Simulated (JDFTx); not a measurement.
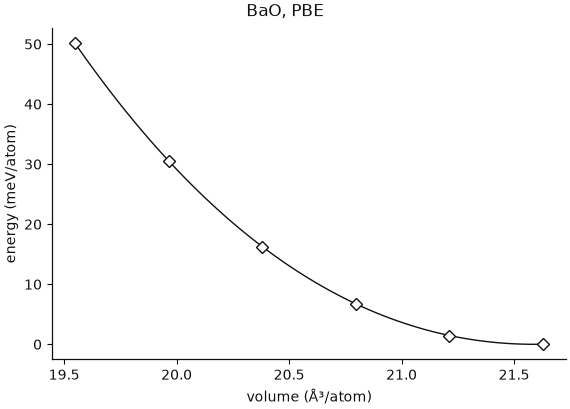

The picture above shows the energy against volume for BaO, space group Fm-3m (No. 225).

Starting cell:
```cif
data_structure
_symmetry_space_group_name_H-M 'P 1'
_symmetry_Int_Tables_number 1
_cell_length_a 3.8891
_cell_length_b 3.8891
_cell_length_c 3.8891
_cell_angle_alpha 60.000
_cell_angle_beta 60.000
_cell_angle_gamma 60.000
_cell_volume 41.59
loop_
_atom_site_label
_atom_site_type_symbol
_atom_site_fract_x
_atom_site_fract_y
_atom_site_fract_z
_atom_site_occupancy
Ba1 Ba 0.00000 0.00000 0.00000 1
O1 O 0.50000 0.50000 0.50000 1
```

How it was computed, with JDFTx 1.7.0 (patched build): plane-wave DFT, no spin polarisation; energies at scaled volumes of the given cell, shape and fractions fixed, counted from the fit's minimum, third-order Birch-Murnaghan fit. Level: PBE.

```json
{"setting": "k mesh", "value": "8×8×8"}
{"setting": "occupations", "value": "Fermi–Dirac"}
{"setting": "smearing width", "value": "0.05 eV"}
{"setting": "potentials", "value": "PseudoDojo SR PBE 0.5 standard"}
{"setting": "wave cutoff", "value": "1143 eV"}
{"setting": "density cutoff", "value": "9143 eV"}
```

Q: How stiff is the solid, and where is its volume at rest?

A: A third-order Birch–Murnaghan fit gives V0 = 21.59 Å³/atom, B0 = 69.3 GPa and B′ = 4.5.

Limits of the calculation: the fit and the printed pressures don't fully agree, or the minimum lies near the end of the range.

The computed values:

| volume (Å³/atom) | energy (meV/atom) |
| --- | --- |
| 19.55 | 50.10 |
| 19.96 | 30.53 |
| 20.38 | 16.26 |
| 20.80 | 6.73 |
| 21.21 | 1.46 |
| 21.63 | 0.02 |
